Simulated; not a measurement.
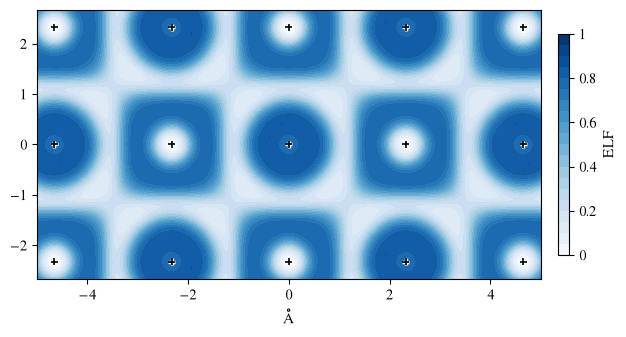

The electron localisation function on a plane through atoms (crosses mark nuclei in the plane).

Method: Kohn-Sham DFT of a periodic cell, LDA, built-in PAW.

Candidates:
A. YCl, a = 3.68 Å, b = 3.68 Å, c = 26.96 Å, α = 90.00°, β = 90.00°, γ = 120.00°. Space group R-3m.
B. HfC, a = 4.65 Å, b = 4.65 Å, c = 4.65 Å, α = 90.00°, β = 90.00°, γ = 90.00°. Space group Fm-3m; computed pressure about −12 GPa in this cell.
C. Co, a = 2.44 Å, b = 2.44 Å, c = 3.97 Å, α = 90.00°, β = 90.00°, γ = 120.00°. Space group P6₃/mmc; a cell that goes back to a database of computed crystals (as listed there, or changed since), not necessarily the ambient phase; computed pressure about −6 GPa in this cell; spin-polarised.

### Which system is this?

Candidate B: HfC on the (001) plane of the conventional cell, which holds Hf and C. Hf–C (2.33 Å): the ELF peaks at about 0.80 in the valence shell of C, 0.7 Å from its nucleus, and is about 0.25 at the midpoint (no localised pair shows between them).

Wall time of the runs: LDA band structure (2 atoms), 2.6 s; LDA single point (2 runs, 2 to 4 atoms), 4.3 to 7 s each. They ran on 2 threads of Arm Neoverse V1. This isn't a like-for-like benchmark. The hosts were shared, and the program was a development build.
